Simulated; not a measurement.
SnO2: geometry relaxation (part 1 of 2)

System: SnO2 (6 atoms in the cell).
Method: DFT PBE, scalar-relativistic, plane waves, PAW, no spin polarisation.

The structure was made by swapping elements on the sites of another compound; it need not be a known phase. It belongs to a series of runs on one base structure; here: Zr -> Sn on all its sites, cell and atoms relaxed.

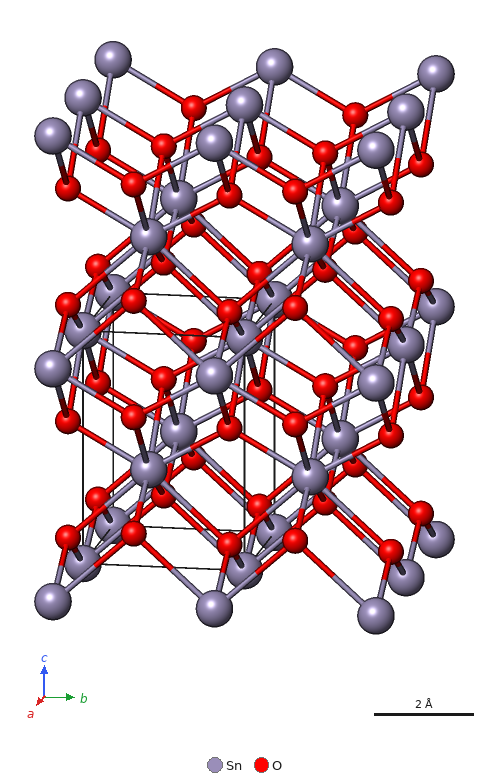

Figure 1. The structure as given in the input (ball-and-stick view of the cell of the calculation, repeated 2 × 2 × 2, seen slightly off an axis).

### Summary

```csv
quantity,value
outcome,converged
space group (tolerance 0.01 Å),P4₂/nmc (137)
electrons treated,52
free energy,−14317.0238 eV
Fermi energy,9.907 eV
gap on the k-point mesh,0.78 eV
pressure,−0.08 GPa
final volume,71.42 Å³
largest force (length of the vector) at the end,0.005 eV/Å
final cell,"a = 3.593 Å, b = 3.593 Å, c = 5.531 Å, α = 90.00°, β = 90.00°, γ = 90.00°"
hardware,"2 threads of Arm Neoverse V2, 24 GiB of memory available, shared host"
wall time,17 s (CPU time 34 s)
peak memory,0.37 GiB
```

### The input
```yaml
crystal:
  lattice:
    - [3.3453285174, 0.0, 0.0]
    - [0.0, 3.3453285174, 0.0]
    - [0.0, 0.0, 4.8802782693]
  atoms:
    - { symbol: Sn, position: [0.0, 0.0, 0.0] }
    - { symbol: Sn, position: [0.5, 0.5, 0.5] }
    - { symbol: O, position: [0.0, 0.5, 0.3071893864] }
    - { symbol: O, position: [0.0, 0.5, 0.8071893864] }
    - { symbol: O, position: [0.5, 0.0, 0.6928106136] }
    - { symbol: O, position: [0.5, 0.0, 0.1928106136] }
basis:
  ecutwfc: 420
kpoints:
  mp_grid: { grid: [6, 6, 4] }
hamiltonian:
  xc: pbe
scf:
  occupations: { method: gaussian, width: 0.1 }
output:
  forces: true
  stress: true
  eigenvalues: true
relax:
  adjacent_minimum: "off"
  f_tol: 0.05
  max_steps: 60
  cell: { stress_tol: 0.5 }
```

Launched with:
```bash
dft run input.yaml --threads 2 --pin off --max-ram 5120MiB --backend cpu --events-out ev --progress --plain --runs-dir out
```

### The program's output
```
Engine: dft, aarch64-unknown-linux-gnu
Pseudopotentials: kind: paw
Pseudopotential: Sn, paw, valence charge 14, recommended cutoff 420 eV (normal), Sn.paw
Pseudopotential: O, paw, valence charge 6, recommended cutoff 420 eV (normal), O.paw
Functional definition: PBE
  parameter kappa = 0.804
  parameter beta = 0.06672455060314922
  exchange = pbe_x(kappa = kappa, mu = beta*pi^2/3)
  correlation = pbe_c(beta = beta)
Crystal: 6 atoms, lattice volume = 54.616 Å³
Basis set: ecut = 420 eV, 1073 PW (Γ), exchange–correlation on 48×48×72 points (8 copies of the dense FFT grid, shifted against one another)
Bands: 32, of which v1, the nominal top of the filled ones, is band 26 counted from 1 (25 counted from 0)
Symmetry: 16 space group operations
Space group: P42/nmc (ITA 137), of the structure as read, at distance tolerance 3.8e-5 Å
k-points: 30 of 144
Non-local potential: Sn, projectors of the file, l = 0: 2, l = 1: 2, l = 2: 2, l = 3: 2
Non-local potential: O, projectors of the file, l = 0: 2, l = 1: 2, l = 2: 1
PAW form: soft (Blöchl's): semilocal exchange-correlation on the pseudo side does not see the compensation charge
PAW one-centre angular grid: Sn, 590 points (default); XC on 64 Gauss nodes
PAW one-centre angular grid: O, 110 points (default); XC on 64 Gauss nodes
Initial density: superposition of atomic densities (neutral atoms: chi_scale 0, normalization atom), corrected by the library's trained network
Initial wavefunctions: pseudopotential atomic-orbital guess
Functional: x = pbe(κ = 0.804, μ = 0.2195149727645171), c = pbe(β = 0.06672455060314922)
SCF iter   1: F=—  HF=-14313.952628 eV  |F-HF|=—  |Δ(HF+E_count)|=         —  Δρ=4.93e-3  dr2=9.74e-3  ethr=1.77e-3  ⟨swp⟩=5.8  Hψ=4005  notcnv=0
preconditioner: auto → Resta (q_TF=auto, 2.706 Å⁻¹)  ε∞=3.9  [insulator: Δε(μ)=3.209 eV  Ē_g=21.108 eV  σ=0.100 eV  W_gap=1.00  n_scr=20 (ndim 8)  ℏωp=36.2 eV  f_vac=0.014  D(μ)=0.00/eV (n_scr^D=0)  ε∞_Penn≈3.9]
SCF iter   2: F=—  HF=-14313.950903 eV  |F-HF|=—  |Δ(HF+E_count)|=   1.73e-3  Δρ=1.92e-3  dr2=1.42e-3  ethr=1.87e-5  ⟨swp⟩=2.0  Hψ=1688  notcnv=0
SCF iter   3: F=—  HF=-14313.950941 eV  |F-HF|=—  |Δ(HF+E_count)|=   3.84e-5  Δρ=6.85e-4  dr2=1.92e-4  ethr=2.73e-6  ⟨swp⟩=2.9  Hψ=1819  notcnv=0
SCF iter   4: F=—  HF=-14313.950942 eV  |F-HF|=—  |Δ(HF+E_count)|=   9.07e-7  Δρ=1.18e-4  dr2=6.59e-6  ethr=3.69e-7  ⟨swp⟩=3.0  Hψ=1792  notcnv=0
SCF iter   5: F=—  HF=-14313.950755 eV  |F-HF|=—  |Δ(HF+E_count)|=   1.87e-4  Δρ=3.54e-5  dr2=4.17e-7  ethr=1.27e-8  ⟨swp⟩=2.2  Hψ=1632  notcnv=0
SCF iter   6: F=-14313.950755 eV  HF=-14313.950755 eV  |F-HF|=2.58e-8  |Δ(HF+E_count)|=   2.60e-7  Δρ=6.45e-6  dr2=2.21e-8  ethr=1.92e-10  ⟨swp⟩=9.1  Hψ=4602  notcnv=0
SCF 1 converged in 6 iterations: F = -14313.950755 eV  dr2 = 2.21e-8
  greatest PAW one-centre occupation: 0.996 electrons in one spin orbital (limit 2), on the Sn atom at site 1 (counted from 0), in its partial waves of l = 2
relax step   1: F+E_penalty+E_count = -14313.95075536 eV  Δ(F+E_penalty+E_count) = +0.000e0 eV  max|allowed force component| = 1.002e0 eV/Å  Δτ_max = 0.0000 Å  P = +80.002 GPa  Ω = 54.616 Å³  (6 SCF iters, dr2 threshold 1.00e-7 eV, accepted)
Crystal: 6 atoms, lattice volume = 62.157 Å³
Basis set: ecut = 420 eV, 1229 PW (Γ), exchange–correlation on 48×48×72 points (8 copies of the dense FFT grid, shifted against one another)
Initial density: handed on by an earlier stage of this run
Initial wavefunctions: those handed on with the density
iter 1 solved again at ethr=1.13e-3 eV; its pass at ethr=3.10e-3 eV (dr2=5.86e-1 eV) is discarded
SCF iter   1: F=—  HF=-14316.422703 eV  |F-HF|=—  |Δ(HF+E_count)|=         —  Δρ=3.46e-2  dr2=5.85e-1  ethr=1.13e-3  ⟨swp⟩=1.0  Hψ=5553  notcnv=0
preconditioner: auto → Resta (q_TF=auto, 2.648 Å⁻¹)  ε∞=3.9  [insulator: Δε(μ)=1.518 eV  Ē_g=19.801 eV  σ=0.100 eV  W_gap=1.00  n_scr=20 (ndim 8)  ℏωp=34.0 eV  f_vac=0.045  D(μ)=0.00/eV (n_scr^D=0)  ε∞_Penn≈3.9]
SCF iter   2: F=—  HF=-14316.255535 eV  |F-HF|=—  |Δ(HF+E_count)|=   1.67e-1  Δρ=8.05e-3  dr2=3.50e-2  ethr=1.13e-3  ⟨swp⟩=2.0  Hψ=1500  notcnv=0
SCF iter   3: F=—  HF=-14316.254819 eV  |F-HF|=—  |Δ(HF+E_count)|=   7.15e-4  Δρ=4.03e-3  dr2=9.79e-3  ethr=6.74e-5  ⟨swp⟩=2.2  Hψ=1486  notcnv=0
SCF iter   4: F=—  HF=-14316.256802 eV  |F-HF|=—  |Δ(HF+E_count)|=   1.98e-3  Δρ=8.67e-4  dr2=6.99e-4  ethr=1.88e-5  ⟨swp⟩=2.5  Hψ=1537  notcnv=0
SCF iter   5: F=—  HF=-14316.257244 eV  |F-HF|=—  |Δ(HF+E_count)|=   4.42e-4  Δρ=3.08e-4  dr2=4.88e-5  ethr=1.34e-6  ⟨swp⟩=2.3  Hψ=1728  notcnv=0
SCF iter   6: F=—  HF=-14316.257069 eV  |F-HF|=—  |Δ(HF+E_count)|=   1.76e-4  Δρ=5.09e-5  dr2=1.14e-6  ethr=9.39e-8  ⟨swp⟩=2.0  Hψ=1407  notcnv=0  defer=1
SCF iter   7: F=-14316.257071 eV  HF=-14316.257071 eV  |F-HF|=4.69e-8  |Δ(HF+E_count)|=   2.68e-6  Δρ=6.50e-6  dr2=1.30e-8  ethr=1.15e-9  ⟨swp⟩=8.1  Hψ=4291  notcnv=0
SCF 2 converged in 7 iterations: F = -14316.257071 eV  dr2 = 1.30e-8
  greatest PAW one-centre occupation: 0.995 electrons in one spin orbital (limit 2), on the Sn atom at site 1 (counted from 0), in its partial waves of l = 2
relax step   2: F+E_penalty+E_count = -14316.25707126 eV  Δ(F+E_penalty+E_count) = -2.306e0 eV  max|allowed force component| = 2.432e-1 eV/Å  Δτ_max = 0.0058 Å  P = +26.212 GPa  Ω = 62.157 Å³  energy of the carried Pulay correction = -5.518e-2 eV  (7 SCF iters, dr2 threshold 6.00e-7 eV, accepted)
Crystal: 6 atoms, lattice volume = 66.744 Å³
Basis set: ecut = 420 eV, 1293 PW (Γ), exchange–correlation on 48×48×72 points (8 copies of the dense FFT grid, shifted against one another)
iter 1 solved again at ethr=2.75e-4 eV; its pass at ethr=3.10e-3 eV (dr2=1.43e-1 eV) is discarded
SCF iter   1: F=—  HF=-14316.714160 eV  |F-HF|=—  |Δ(HF+E_count)|=         —  Δρ=1.64e-2  dr2=1.41e-1  ethr=2.75e-4  ⟨swp⟩=1.0  Hψ=4838  notcnv=0
preconditioner: auto → Resta (q_TF=auto, 2.617 Å⁻¹)  ε∞=3.9  [insulator: Δε(μ)=0.942 eV  Ē_g=19.235 eV  σ=0.100 eV  W_gap=1.00  n_scr=20 (ndim 8)  ℏωp=32.8 eV  f_vac=0.038  D(μ)=0.00/eV (n_scr^D=0)  ε∞_Penn≈3.9]
SCF iter   2: F=—  HF=-14316.675242 eV  |F-HF|=—  |Δ(HF+E_count)|=   3.89e-2  Δρ=4.30e-3  dr2=9.31e-3  ethr=2.71e-4  ⟨swp⟩=2.0  Hψ=1480  notcnv=0
SCF iter   3: F=—  HF=-14316.674722 eV  |F-HF|=—  |Δ(HF+E_count)|=   5.20e-4  Δρ=2.14e-3  dr2=2.95e-3  ethr=1.79e-5  ⟨swp⟩=2.0  Hψ=1333  notcnv=0
SCF iter   4: F=—  HF=-14316.675106 eV  |F-HF|=—  |Δ(HF+E_count)|=   3.83e-4  Δρ=4.24e-4  dr2=1.78e-4  ethr=5.68e-6  ⟨swp⟩=2.1  Hψ=1734  notcnv=0
SCF iter   5: F=—  HF=-14316.675122 eV  |F-HF|=—  |Δ(HF+E_count)|=   1.61e-5  Δρ=1.47e-4  dr2=1.29e-5  ethr=3.41e-7  ⟨swp⟩=3.0  Hψ=1941  notcnv=0
SCF iter   6: F=-14316.675146 eV  HF=-14316.675145 eV  |F-HF|=7.68e-7  |Δ(HF+E_count)|=   2.37e-5  Δρ=2.38e-5  dr2=2.69e-7  ethr=1.15e-9  ⟨swp⟩=4.6  Hψ=4645  notcnv=0
SCF 3 converged in 6 iterations: F = -14316.675146 eV  dr2 = 2.69e-7
relax step   3: F+E_penalty+E_count = -14316.67514616 eV  Δ(F+E_penalty+E_count) = -4.181e-1 eV  max|allowed force component| = 1.159e-1 eV/Å  Δτ_max = 0.0074 Å  P = +6.215 GPa  Ω = 66.744 Å³  energy of the carried Pulay correction = -8.542e-2 eV  (6 SCF iters, dr2 threshold 6.00e-7 eV, accepted)
Crystal: 6 atoms, lattice volume = 68.571 Å³
Basis set: ecut = 420 eV, 1309 PW (Γ), exchange–correlation on 48×48×72 points (8 copies of the dense FFT grid, shifted against one another)
iter 1 solved again at ethr=3.02e-5 eV; its pass at ethr=3.10e-3 eV (dr2=1.57e-2 eV) is discarded
SCF iter   1: F=—  HF=-14316.706035 eV  |F-HF|=—  |Δ(HF+E_count)|=         —  Δρ=5.52e-3  dr2=1.55e-2  ethr=3.02e-5  ⟨swp⟩=1.1  Hψ=4830  notcnv=0
preconditioner: auto → Resta (q_TF=auto, 2.605 Å⁻¹)  ε∞=3.9  [insulator: Δε(μ)=0.843 eV  Ē_g=19.049 eV  σ=0.100 eV  W_gap=1.00  n_scr=20 (ndim 8)  ℏωp=32.3 eV  f_vac=0.035  D(μ)=0.00/eV (n_scr^D=0)  ε∞_Penn≈3.9]
SCF iter   2: F=—  HF=-14316.702202 eV  |F-HF|=—  |Δ(HF+E_count)|=   3.83e-3  Δρ=1.99e-3  dr2=1.75e-3  ethr=2.98e-5  ⟨swp⟩=2.0  Hψ=1284  notcnv=0
SCF iter   3: F=—  HF=-14316.702051 eV  |F-HF|=—  |Δ(HF+E_count)|=   1.51e-4  Δρ=8.98e-4  dr2=4.96e-4  ethr=3.36e-6  ⟨swp⟩=1.5  Hψ=1177  notcnv=0
SCF iter   4: F=—  HF=-14316.702178 eV  |F-HF|=—  |Δ(HF+E_count)|=   1.26e-4  Δρ=1.66e-4  dr2=2.44e-5  ethr=9.55e-7  ⟨swp⟩=2.0  Hψ=1502  notcnv=0
SCF iter   5: F=—  HF=-14316.702195 eV  |F-HF|=—  |Δ(HF+E_count)|=   1.73e-5  Δρ=6.28e-5  dr2=2.37e-6  ethr=4.69e-8  ⟨swp⟩=3.0  Hψ=1885  notcnv=0
SCF iter   6: F=-14316.702199 eV  HF=-14316.702199 eV  |F-HF|=1.48e-7  |Δ(HF+E_count)|=   3.98e-6  Δρ=1.04e-5  dr2=5.59e-8  ethr=1.15e-9  ⟨swp⟩=6.7  Hψ=4025  notcnv=0
SCF 4 converged in 6 iterations: F = -14316.702199 eV  dr2 = 5.59e-8
  greatest PAW one-centre occupation: 0.994 electrons in one spin orbital (limit 2), on the Sn atom at site 1 (counted from 0), in its partial waves of l = 2
relax step   4: F+E_penalty+E_count = -14316.70219893 eV  Δ(F+E_penalty+E_count) = -2.705e-2 eV  max|allowed force component| = 7.453e-2 eV/Å  Δτ_max = 0.0154 Å  P = +0.075 GPa  Ω = 68.571 Å³  energy of the carried Pulay correction = -9.684e-2 eV  (6 SCF iters, dr2 threshold 6.00e-7 eV, accepted)
Crystal: 6 atoms, lattice volume = 68.966 Å³
Basis set: ecut = 420 eV, 1295 PW (Γ), exchange–correlation on 48×48×72 points (8 copies of the dense FFT grid, shifted against one another)
iter 1 solved again at ethr=1.46e-5 eV; its pass at ethr=3.10e-3 eV (dr2=7.61e-3 eV) is discarded
SCF iter   1: F=—  HF=-14316.712176 eV  |F-HF|=—  |Δ(HF+E_count)|=         —  Δρ=5.59e-3  dr2=7.87e-3  ethr=1.46e-5  ⟨swp⟩=1.7  Hψ=4812  notcnv=0
preconditioner: auto → Resta (q_TF=auto, 2.603 Å⁻¹)  ε∞=3.9  [insulator: Δε(μ)=0.966 eV  Ē_g=19.098 eV  σ=0.100 eV  W_gap=1.00  n_scr=20 (ndim 8)  ℏωp=32.2 eV  f_vac=0.033  D(μ)=0.00/eV (n_scr^D=0)  ε∞_Penn≈3.9]
SCF iter   2: F=—  HF=-14316.711245 eV  |F-HF|=—  |Δ(HF+E_count)|=   9.31e-4  Δρ=2.93e-3  dr2=2.57e-3  ethr=1.46e-5  ⟨swp⟩=1.0  Hψ=960  notcnv=0
SCF iter   3: F=—  HF=-14316.710967 eV  |F-HF|=—  |Δ(HF+E_count)|=   2.78e-4  Δρ=8.03e-4  dr2=3.22e-4  ethr=4.94e-6  ⟨swp⟩=2.5  Hψ=1452  notcnv=0
SCF iter   4: F=—  HF=-14316.710970 eV  |F-HF|=—  |Δ(HF+E_count)|=   3.07e-6  Δρ=1.91e-4  dr2=1.43e-5  ethr=6.20e-7  ⟨swp⟩=2.0  Hψ=1312  notcnv=0
SCF iter   5: F=—  HF=-14316.710981 eV  |F-HF|=—  |Δ(HF+E_count)|=   1.10e-5  Δρ=3.15e-5  dr2=7.80e-7  ethr=2.76e-8  ⟨swp⟩=2.2  Hψ=1329  notcnv=0
SCF iter   6: F=-14316.710982 eV  HF=-14316.710982 eV  |F-HF|=8.69e-8  |Δ(HF+E_count)|=   1.08e-6  Δρ=9.48e-6  dr2=5.88e-8  ethr=1.15e-9  ⟨swp⟩=5.7  Hψ=3847  notcnv=0
SCF 5 converged in 6 iterations: F = -14316.710982 eV  dr2 = 5.88e-8
relax step   5: F+E_penalty+E_count = -14316.71098247 eV  Δ(F+E_penalty+E_count) = -8.784e-3 eV  max|allowed force component| = 5.512e-2 eV/Å  Δτ_max = 0.0290 Å  P = +0.497 GPa  Ω = 68.966 Å³  energy of the carried Pulay correction = -9.927e-2 eV  (6 SCF iters, dr2 threshold 6.00e-7 eV, accepted)
Crystal: 6 atoms, lattice volume = 68.998 Å³
iter 1 solved again at ethr=1.15e-6 eV; its pass at ethr=3.10e-3 eV (dr2=5.96e-4 eV) is discarded
SCF iter   1: F=—  HF=-14316.711756 eV  |F-HF|=—  |Δ(HF+E_count)|=         —  Δρ=1.41e-3  dr2=6.09e-4  ethr=1.15e-6  ⟨swp⟩=2.1  Hψ=4364  notcnv=0
preconditioner: auto → Resta (q_TF=auto, 2.603 Å⁻¹)  ε∞=3.9  [insulator: Δε(μ)=0.910 eV  Ē_g=19.076 eV  σ=0.100 eV  W_gap=1.00  n_scr=20 (ndim 8)  ℏωp=32.2 eV  f_vac=0.032  D(μ)=0.00/eV (n_scr^D=0)  ε∞_Penn≈3.9]
SCF iter   2: F=—  HF=-14316.711652 eV  |F-HF|=—  |Δ(HF+E_count)|=   1.03e-4  Δρ=6.60e-4  dr2=1.38e-4  ethr=1.15e-6  ⟨swp⟩=2.0  Hψ=1258  notcnv=0
SCF iter   3: F=—  HF=-14316.711740 eV  |F-HF|=—  |Δ(HF+E_count)|=   8.81e-5  Δρ=2.32e-4  dr2=2.38e-5  ethr=2.65e-7  ⟨swp⟩=1.0  Hψ=960  notcnv=0
SCF iter   4: F=-14316.711738 eV  HF=-14316.711737 eV  |F-HF|=3.06e-7  |Δ(HF+E_count)|=   3.23e-6  Δρ=3.67e-5  dr2=3.75e-7  ethr=1.15e-9  ⟨swp⟩=4.6  Hψ=4498  notcnv=0
SCF 6 converged in 4 iterations: F = -14316.711738 eV  dr2 = 3.75e-7
relax step   6: F+E_penalty+E_count = -14316.71173757 eV  Δ(F+E_penalty+E_count) = -7.551e-4 eV  max|allowed force component| = 2.245e-3 eV/Å  Δτ_max = 0.0074 Å  P = -0.021 GPa  Ω = 68.998 Å³  energy of the carried Pulay correction = -9.946e-2 eV  (4 SCF iters, dr2 threshold 6.00e-7 eV, accepted)
Basis set: ecut = 420 eV, 1295 PW (Γ), exchange–correlation on 48×48×80 points (8 copies of the dense FFT grid, shifted against one another)
Initial wavefunctions: pseudopotential atomic-orbital guess (no wavefunctions were taken with the density)
iter 1 solved again at ethr=4.30e-6 eV; its pass at ethr=3.10e-3 eV (dr2=2.24e-3 eV) is discarded
SCF iter   1: F=—  HF=-14316.985081 eV  |F-HF|=—  |Δ(HF+E_count)|=         —  Δρ=4.39e-3  dr2=2.40e-3  ethr=4.30e-6  ⟨swp⟩=2.1  Hψ=5631  notcnv=0
preconditioner: auto → Resta (q_TF=auto, 2.603 Å⁻¹)  ε∞=3.9  [insulator: Δε(μ)=0.930 eV  Ē_g=19.075 eV  σ=0.100 eV  W_gap=1.00  n_scr=20 (ndim 8)  ℏωp=32.2 eV  f_vac=0.032  D(μ)=0.00/eV (n_scr^D=0)  ε∞_Penn≈3.9]
SCF iter   2: F=—  HF=-14316.986424 eV  |F-HF|=—  |Δ(HF+E_count)|=   1.34e-3  Δρ=1.96e-3  dr2=5.04e-4  ethr=4.30e-6  ⟨swp⟩=2.1  Hψ=1422  notcnv=0
SCF iter   3: F=—  HF=-14316.987037 eV  |F-HF|=—  |Δ(HF+E_count)|=   6.12e-4  Δρ=8.22e-4  dr2=6.62e-5  ethr=9.69e-7  ⟨swp⟩=2.0  Hψ=1286  notcnv=0
SCF iter   4: F=—  HF=-14316.987166 eV  |F-HF|=—  |Δ(HF+E_count)|=   1.30e-4  Δρ=3.07e-5  dr2=2.37e-7  ethr=1.27e-7  ⟨swp⟩=2.0  Hψ=1440  notcnv=0
SCF iter   5: F=—  HF=-14316.987167 eV  |F-HF|=—  |Δ(HF+E_count)|=   1.06e-6  Δρ=8.05e-6  dr2=2.72e-8  ethr=4.56e-10  ⟨swp⟩=2.1  Hψ=1599  notcnv=0
SCF iter   6: F=-14316.987167 eV  HF=-14316.987167 eV  |F-HF|=1.16e-10  |Δ(HF+E_count)|=   1.68e-8  Δρ=1.21e-6  dr2=6.13e-10  ethr=1.15e-11  ⟨swp⟩=5.0  Hψ=3423  notcnv=0
SCF 7 converged in 6 iterations: F = -14316.987167 eV  dr2 = 6.13e-10
relax step   7: F+E_penalty+E_count = -14316.98716731 eV  Δ(F+E_penalty+E_count) = -2.754e-1 eV  max|allowed force component| = 1.438e-2 eV/Å  Δτ_max = 0.0000 Å  P = +4.540 GPa  Ω = 68.998 Å³  stress off target by 5.67e0 GPa  SCF on the basis re-selected at this cell (its energy is not comparable with the rows above)  (6 SCF iters)
basis re-selected at this cell: Δ(F+E_penalty+E_count) = -2.754e-1 eV, ΔP = +4.561 GPa vs the last step (what re-selecting the basis moved, of the pressure what is left beyond the Pulay correction that the steps carried, after the strain that the cell walked since its last selection, with what the two solves' SCF thresholds leave and, on support functions, any second-order correction that the steps lacked; it is no measure of the basis error at this ecutwfc). The dense FFT grid was sized anew with the basis: this SCF ran on 24×24×40 points, the steps before it on 24×24×36, so part of this shift can come from that change (see relax.cell in the input reference). This SCF's stress stands 5.67e0 GPa from its target on what of the cell is left free (relax.cell.stress_tol is 5.00e-1 GPa) and its largest allowed force component is 1.44e-2 eV/Å (relax.f_tol is 5.00e-2 eV/Å): not within both, so this SCF does not close the relaxation
Crystal: 6 atoms, lattice volume = 70.743 Å³
Basis set: ecut = 420 eV, 1395 PW (Γ), exchange–correlation on 48×48×80 points (8 copies of the dense FFT grid, shifted against one another)
iter 1 solved again at ethr=2.14e-5 eV; its pass at ethr=3.10e-3 eV (dr2=1.11e-2 eV) is discarded
SCF iter   1: F=—  HF=-14317.013283 eV  |F-HF|=—  |Δ(HF+E_count)|=         —  Δρ=5.07e-3  dr2=1.12e-2  ethr=2.14e-5  ⟨swp⟩=1.2  Hψ=5099  notcnv=0
preconditioner: auto → Resta (q_TF=auto, 2.592 Å⁻¹)  ε∞=3.8  [insulator: Δε(μ)=0.800 eV  Ē_g=18.894 eV  σ=0.100 eV  W_gap=1.00  n_scr=20 (ndim 8)  ℏωp=31.8 eV  f_vac=0.035  D(μ)=0.00/eV (n_scr^D=0)  ε∞_Penn≈3.8]
SCF iter   2: F=—  HF=-14317.010952 eV  |F-HF|=—  |Δ(HF+E_count)|=   2.33e-3  Δρ=2.35e-3  dr2=2.07e-3  ethr=2.14e-5  ⟨swp⟩=2.0  Hψ=1258  notcnv=0
SCF iter   3: F=—  HF=-14317.010732 eV  |F-HF|=—  |Δ(HF+E_count)|=   2.20e-4  Δρ=8.42e-4  dr2=4.63e-4  ethr=3.98e-6  ⟨swp⟩=1.8  Hψ=1485  notcnv=0
SCF iter   4: F=—  HF=-14317.010728 eV  |F-HF|=—  |Δ(HF+E_count)|=   4.68e-6  Δρ=1.91e-4  dr2=2.69e-5  ethr=8.90e-7  ⟨swp⟩=2.4  Hψ=1461  notcnv=0
SCF iter   5: F=—  HF=-14317.010748 eV  |F-HF|=—  |Δ(HF+E_count)|=   1.98e-5  Δρ=6.12e-5  dr2=2.52e-6  ethr=5.17e-8  ⟨swp⟩=2.4  Hψ=1388  notcnv=0
SCF iter   6: F=-14317.010752 eV  HF=-14317.010751 eV  |F-HF|=1.90e-7  |Δ(HF+E_count)|=   3.90e-6  Δρ=1.11e-5  dr2=6.01e-8  ethr=1.15e-9  ⟨swp⟩=6.7  Hψ=4057  notcnv=0
SCF 8 converged in 6 iterations: F = -14317.010752 eV  dr2 = 6.01e-8
```
